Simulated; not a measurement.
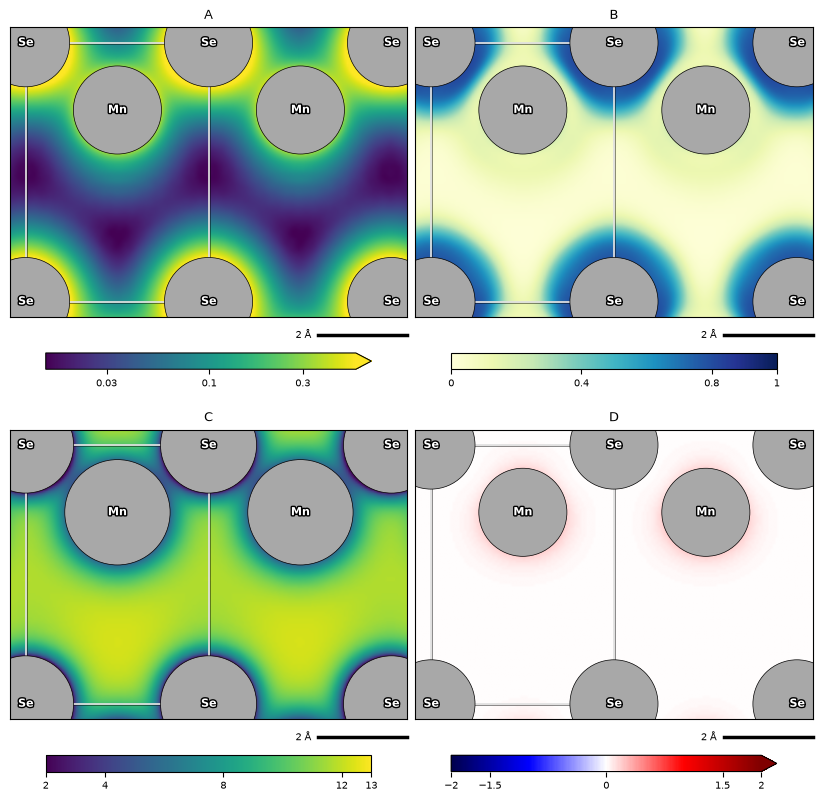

MnSe: 4 fields on the (101̄) plane of the cell of the magnetic structure, with unlabelled colour scales. Grey discs cover the atomic cores.

Space group P1; changed on purpose from its base cell (atoms moved at random by about 0.05 A); not relaxed (largest force 0.3 eV/Å); computed pressure about 3 GPa in this cell; spin-polarised.

These are results of an electronic-structure code, Kohn-Sham DFT of a periodic cell, PBE, built-in PAW, not measurements.

### Match the panels to the quantities (electron localisation function, electrostatic potential energy of an electron, spin density and valence pseudo-density).

Panel A: valence pseudo-density. Panel B: electron localisation function. Panel C: electrostatic potential energy of an electron (low next to the atoms, rising into the space between them). Panel D: spin density (confined to the magnetic sites and close to zero elsewhere). From the grid: Mn–Se (2.55 Å): ρ at the midpoint is about 0.41 e/Å³; the ELF is about 0.55 at the midpoint.

A run of the PBE single point behind this (2 atoms in its input) took 72 s (wall time) on one thread of Intel Xeon at 2.3 GHz, with a peak memory of 0.78 GiB. The host was shared, so the time is rough. The program was a development build.
